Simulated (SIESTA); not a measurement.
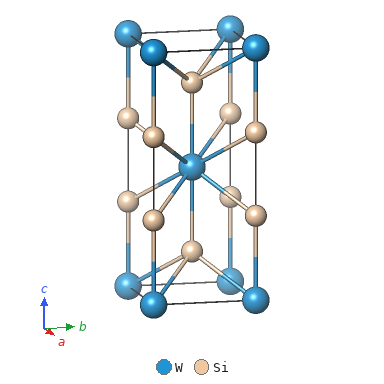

System: Si₂W, space group I4/mmm (No. 139). The picture shows the conventional cell.

The given structure:
```cif
data_structure
_symmetry_space_group_name_H-M 'P 1'
_symmetry_Int_Tables_number 1
_cell_length_a 4.5267
_cell_length_b 4.5267
_cell_length_c 4.5267
_cell_angle_alpha 138.415
_cell_angle_beta 138.415
_cell_angle_gamma 60.268
_cell_volume 40.44
loop_
_atom_site_label
_atom_site_type_symbol
_atom_site_fract_x
_atom_site_fract_y
_atom_site_fract_z
_atom_site_occupancy
W1 W 0.00000 0.00000 0.00000 1
Si1 Si 0.66530 0.66530 0.00000 1
Si2 Si 0.33470 0.33470 0.00000 1
```

Method: DFT in numerical atomic orbitals with pseudopotentials, no spin polarisation; energies at scaled volumes of the given cell, shape and fractions fixed, counted from the fit's minimum, third-order Birch-Murnaghan fit (SIESTA 5.4.2). Level: LDA.

k mesh 12×12×12; occupations Fermi–Dirac; smearing width 0.05 eV; potentials PseudoDojo 0.4 standard, converted to PSML, two zetas on semicore shells; program settings basis DZP, mesh cutoff 800 Ry.

What does the calculation give for the energy against volume? The volume takes the values 12.67, 12.94, 13.21, 13.48, 13.75, 14.02, 14.29 Å³/atom.

A third-order Birch–Murnaghan fit gives V0 = 13.18 Å³/atom, B0 = 236 GPa and B′ = 4.4. The energy is 15.59 meV/atom at volume 12.67 Å³/atom and 59.33 meV/atom at 14.29 Å³/atom; the lowest computed point is at volume 13.21 Å³/atom (0.05 meV/atom), and no other minimum shows.

```
volume (Å³/atom)  energy (meV/atom)
           12.67              15.59
           12.94               3.33
           13.21               0.05
           13.48               4.80
           13.75              16.74
           14.02              35.14
           14.29              59.33
```

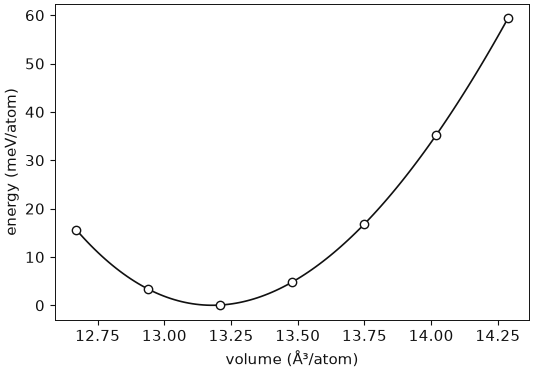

Limits of the calculation: mulliken charges mean little with such far-reaching orbitals; short basis over semicore shells; the atomic fractions, and in a volume scan the shape, are frozen while scaling, which makes layered, chain and framework solids too stiff.

Wall time of the runs with 3 atoms in the input, where recorded: LDA single point (6 runs), 2.3 to 2.9 min each; LDA equation of state, 19 min. They ran on one thread of Intel Xeon 6975P-C (Granite Rapids). The times give a sense of scale, and aren't a controlled comparison. The hosts were shared, so the times are rough.
